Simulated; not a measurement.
Start from this file.

```
Ti Si
1.0
     3.70891    0.00000    0.00000
     0.00000    3.64552    0.00000
     0.00000    0.00000    3.86215
Ti Si
2 2
Direct
  0.00000 0.50000 0.60326
  0.00000 0.00000 0.10326
  0.50000 0.50000 0.99824
  0.50000 0.00000 0.49824
```

Describe what this structure looks like.

Chemical formula TiSi. The space group is Amm2 (No. 38); the lattice is base-centred orthorhombic. Cell content 2 Ti, 2 Si; Z = 2.

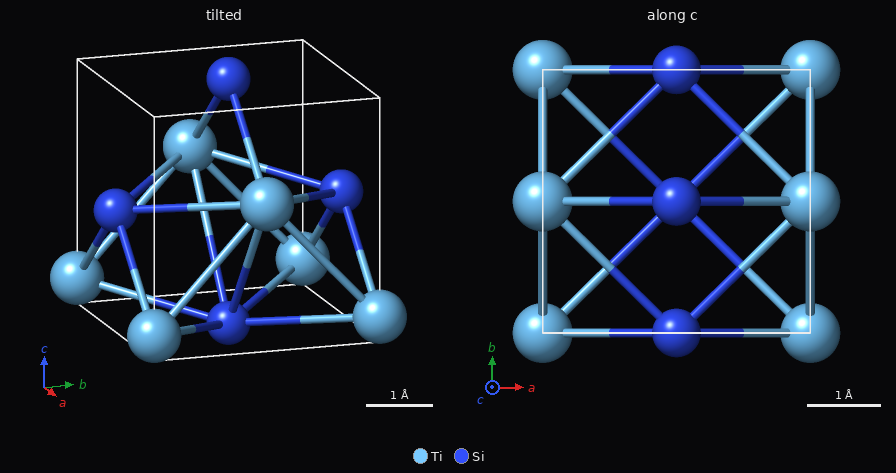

Drawn in the ball-and-stick manner and seen slightly off an axis and along the c axis. Atoms at the boundary of the conventional unit cell (the box) are drawn once for each face, edge or corner they touch.

The starting point was a structure listed in the Materials Project. The cell was then strained or its atoms displaced on purpose. A calculation with the program used it as input.

At this level of theory the cell isn't at rest (compressed, at 20 GPa and force components up to 1.9 eV/Å), so its distances can differ from those at equilibrium, the more so the softer the solid.

The PBEsol single point behind this (2 atoms in its input) took 13 s of wall time on one thread (processor not recorded). Command: `dft run input.yaml --threads 1 --pin off --max-ram 1331MiB --backend cpu --events-out ev --progress --plain --runs-dir out`. The program was a development build.
